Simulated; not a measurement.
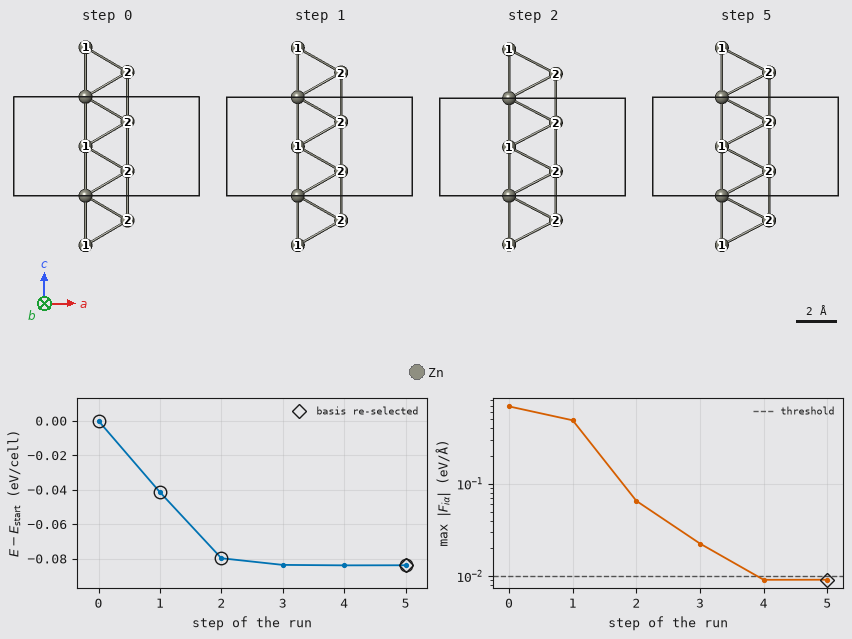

Frames of a relaxation of a wire of composition Zn, marked on the history of the run. The picture is a ball-and-stick view of the 2 repeat of the cell, with the vacuum cut short, seen along the b axis.

Case: strip chain of atoms.

Level of theory: DFT PBE, scalar-relativistic, plane waves, PAW.

Input file:
```yaml
crystal:
  lattice:
    - [11.1, 0.0, 0.0]
    - [0.0, 9.3, 0.0]
    - [0.0, 0.0, 2.5121900157]
  atoms:
    - { symbol: Zn, position: [0.4039193008, 0.5, 0.0], spin: 0.5 }
    - { symbol: Zn, position: [0.5960806992, 0.5, 0.5], spin: 0.5 }
basis:
  ecutwfc: 420
kpoints:
  mp_grid: { grid: [1, 1, 26] }
hamiltonian:
  xc: pbe
scf:
  occupations: { method: gaussian, width: 0.05 }
output:
  forces: true
  stress: true
  eigenvalues: true
  populations: true
  write_density: true
  write_potential: true
  elf: true
  volumetric_format: npy
magnetization:
  spin_polarized: true
relax:
  adjacent_minimum: "off"
  f_tol: 0.01
  max_steps: 45
  cell: { fix: [a, b, alpha, beta, gamma], stress_tol: 0.03 }
```

Run as
```bash
dft run input.yaml --threads 2 --pin off --max-ram 5120MiB --backend cpu --events-out ev --progress --plain --runs-dir out
```

Q: What happens along the run?

A: After 4 accepted moves (5 points after the start) the energy has fallen by 83.8 meV per cell of the calculation. The largest force component goes from 0.69 to 0.0092 eV/Å. At 1 point the geometry stayed and the basis and grid were re-selected for the new cell (energy shift of 0.1 meV per cell of the calculation at most each time). The largest moves relative to the structure's centre, 0.13 Å, are those of Zn1 and Zn2. Along the periodic axis the drawn cell goes c 5.024 → 5.009 Å (−0.3 %). Near-neighbour distances that change, for instance: Zn1–Zn2 2.475 → 2.705 Å, Zn1–Zn1 2.512 → 2.505 Å. Among the angles between lasting bonds that change: Zn2–Zn1–Zn2 61.0° → 55.2°, Zn1–Zn1–Zn2 59.5° → 62.4°, Zn1–Zn1–Zn2 120.5° → 117.6°. The program noted that the starting moments weren't kept. Cost: 51 s on 2 threads of AMD EPYC 7R43 64-Core Processor (Zen 3), with other jobs on the host, peak memory 0.6 GiB. Energy changes below include the shifts from bases selected anew. From step 0 to 1: Zn atoms move most (0.03 Å), energy −41.4 meV per cell of the calculation. From step 1 to 2: Zn atoms move most (0.09 Å), energy −38.3 meV per cell of the calculation. From step 2 to 5: energy −4.1 meV per cell of the calculation.

```tsv
step	E − E(0), meV/atom	largest force component, eV/Å	note
0	0.00	0.6889	
1	-20.70	0.4873	
2	-39.87	0.0654	
3	-41.80	0.0226	
4	-41.93	0.0092	
5	-41.91	0.0092	same geometry, new basis
```

Limits of the set-up: the k-point mesh may be coarse for a cell with partly filled bands.
